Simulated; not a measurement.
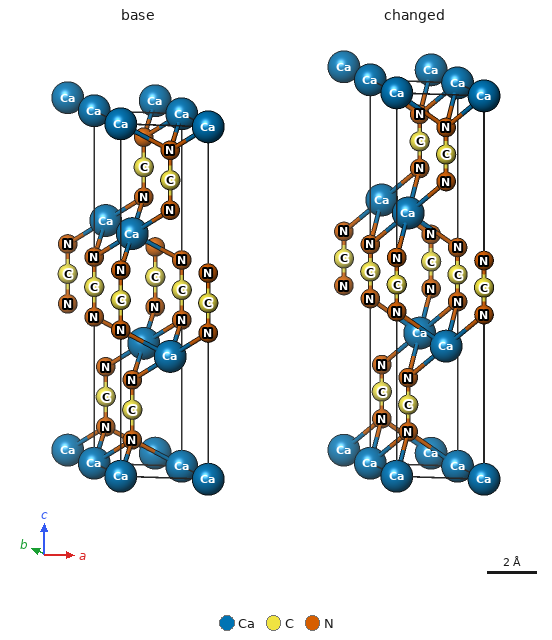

Left: a symmetric starting cell of CaCN2. Right: the same structure after one change, at the same scale. Style: ball-and-stick. Shown: the conventional cell (3 times the calculation's cell), repeated 1 × 2 × 1 with one cell outlined, slightly off an axis. Lengths and directions refer to the drawn axes.

All numbers below come from DFT PBE, scalar-relativistic, plane waves, PAW. Set-up: plane-wave cutoff 420 eV; k-point mesh 9 × 9 × 9; occupations gaussian; smearing width 0.02 eV; no spin polarisation.

Which change leads from the left to the right?

Answer. The cell is strained by +8.8 % along c and −0.2 % across it (volume +8.3 %) and the N atoms are displaced by 0.23 Å relative to the cell. No relaxation follows. The starting cell wasn't computed here and needn't be at equilibrium, so pressure and forces aren't due to the change alone.

And its effect?

Answer. The pressure is 16.2 GPa (not all of it need come from the change, since the unchanged cell can be under pressure at this level too). The principal stresses (compression positive) are 55.9 GPa along c and −3.6 GPa across it. The largest forces, 13 eV/Å, act on 2 N atoms of the calculation's cell. The forces point straight back along the displacements (cosine −1.00). Among the bonded contacts that change: Ca–N 2.451 → 2.629 Å, C–N 1.251 → 1.130 Å. The space group stays R-3m (No. 166).

The PBE single point behind this (4 atoms in its input) took 5.7 s of wall time on one thread (processor not recorded). The program was a development build.
